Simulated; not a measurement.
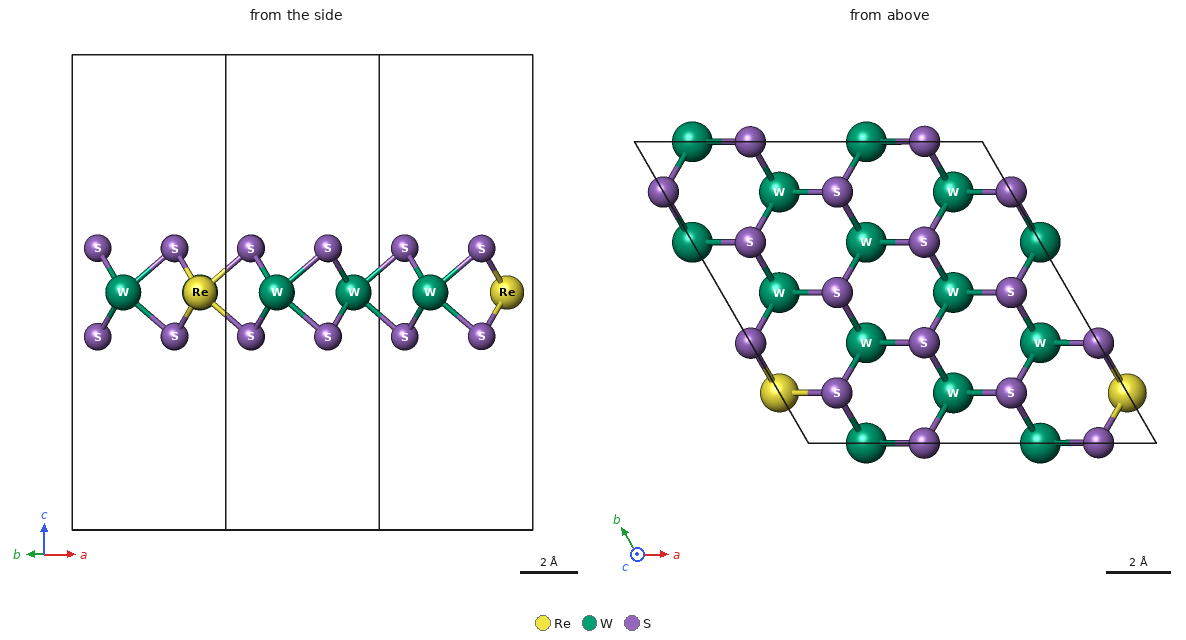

A ball-and-stick picture of a periodic sheet, seen from the side and from above. The surface normal points up in side views; the box is the simulation cell.

The cell holds 1 Re, 11 W, 24 S.

Q: Which elements lie outermost on each side?

A: The top face ends in S, the bottom face in S. The two faces are alike.

Q: How far apart are the outermost atoms along the normal?

A: About 3.2 Å from the lowest to the highest atom, with about 14 Å of vacuum to the next image.

Q: How are the atomic planes stacked?

A: Three planes: S / ReW11 / S.

Q: What does the bonding look like?

A: The coordination shell of Re holds six S in a trigonal prismatic arrangement at about 2.4 Å. W bonds to six S in a trigonal prismatic arrangement at about 2.4 Å. S takes three kinds of site: six a cell with two W and one Re in a trigonal pyramidal arrangement (about 2.4 Å to W, 2.4 Å to Re); six a cell with three W in a trigonal pyramidal arrangement at about 2.4 Å; twelve a cell with three W in a trigonal pyramidal arrangement at about 2.4 Å. Not all metal-metal contacts are counted. The bonds build ReW11S24 layers parallel to the surface.

Origin of the cell: a structure listed in the Materials Project, repeated into a supercell with a point defect put in. The atoms were relaxed in a fixed cell with DFT PBE+D3(BJ), scalar-relativistic, plane waves, PAW.

Run time: the PBE+D3(BJ) relaxation behind this (36 atoms in its input) took 2.1 min (wall time) on 4 threads of Arm Neoverse V2, with a peak memory of 6.6 GiB. Launch command: `dft run input.yaml --threads 4 --pin off --max-ram 10240MiB --backend cpu --events-out ev --progress --plain --runs-dir out`. The host was shared, and the program was a development build.
